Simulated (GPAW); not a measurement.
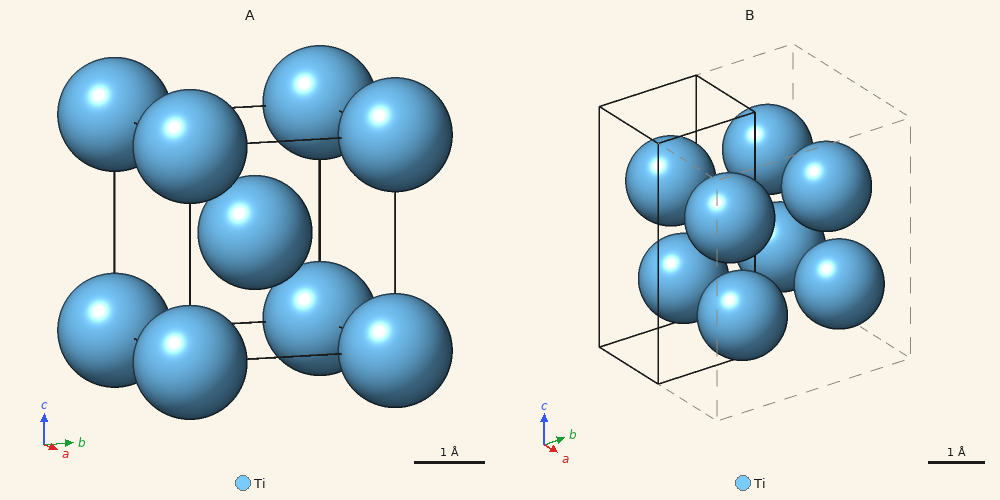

Two structures of Ti, each relaxed (cell and atoms) at zero pressure; conventional cells in solid outline, small ones repeated, each panel with its own scale. Alike in all runs: GPAW 26.7.0; functional PBEsol; dispersion D3(BJ); potentials PAW data sets generated in the run's folder for this functional; cutoff 600 eV; occupations fermi-dirac, width 0.05 eV; no spin polarisation; no spin-orbit coupling. The k meshes have like spacings.

Question: Give the type and space group of each panel.

Answer: A: body-centred cubic (W type), Im-3m; B: hexagonal close-packed (Mg type), P6₃/mmc.

Question: Rank them by energy, lowest first.

Answer: B, then A (+98 meV/atom), static energies at zero smearing.

Question: Collect the results in a table.

Answer:
| panel | space group | E − E(lowest) (meV/atom) | volume (Å³/atom) |
| --- | --- | --- | --- |
| B | P6₃/mmc | 0 | 15.8 |
| A | Im-3m | 98 | 15.6 |

The starts are database entries or structure types tried for this composition, and the most stable form need not be among them.

Caveat: later steps reuse the first step's grids.

Run times: of two timed runs behind this (PBEsol+D3(BJ) cell relaxation), the shorter took 32 s of wall time and the longer 89 s, on one thread of Arm Neoverse V1 or Arm Neoverse V2. The hosts were shared with other jobs.
